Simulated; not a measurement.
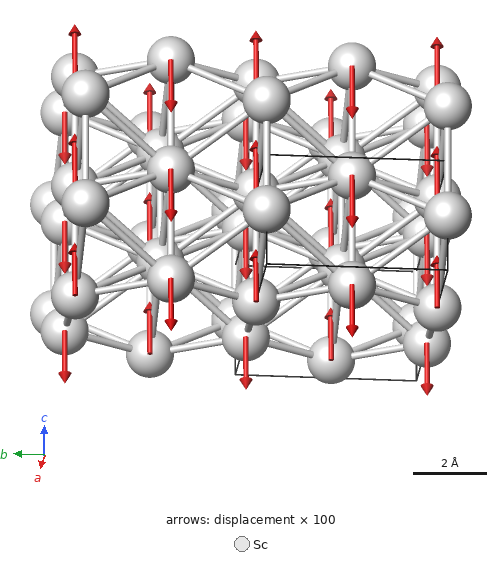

This is a relaxation of a crystal of Sc (built on the database_12 type). The starting structure is drawn; red arrows show the displacements (the part carried along by the change of the cell is left out), magnified 100 times.

Style: ball-and-stick. Shown: the conventional cell (2 times the calculation's cell), repeated 1 × 2 × 2 with one cell outlined, from a free direction. Lengths and directions refer to the drawn axes.

Case: structure listed in a database for this formula (C2/m, No. 12).

Theory: DFT PBEsol, scalar-relativistic, plane waves, PAW. Settings: plane-wave cutoff 420 eV; k-point mesh 10 × 10 × 14; occupations gaussian; smearing width 0.1 eV; no spin polarisation; cell and atoms relaxed; force threshold 0.01 eV/Å; at most 80 steps.

What did the optimiser do to the structure, and how much energy did it gain?

Answer. The largest moves relative to the cell, 0.016 Å, are those of Sc atoms. The volume changes by −0.2 %, with a 8.808 → 8.738 Å (−0.8 %), b 5.001 → 5.043 Å (+0.8 %), c 3.201 → 3.194 Å (−0.2 %). Among the contacts that change: Sc–Sc 3.352 → 3.322 Å, Sc–Sc 2.938 → 2.912 Å, Sc–Sc 3.305 → 3.321 Å, Sc–Sc 2.899 → 2.912 Å. The space group (tolerance 0.01 Å) goes from C2/m (No. 12) to P6/mmm (No. 191). Over 3 accepted moves (4 points after the start) the energy falls by 1.9 meV per cell of the calculation. Largest force component: 0.044 eV/Å at the start, 0.00022 eV/Å at the end. The pressure goes from −0.09 to 0.00 GPa. The SCF was repeated once at an unchanged geometry on a basis and grid sized afresh for the cell, which shifted the energy by less than 0.05 meV per cell of the calculation at most. The run took roughly 90 core-seconds on a shared host.
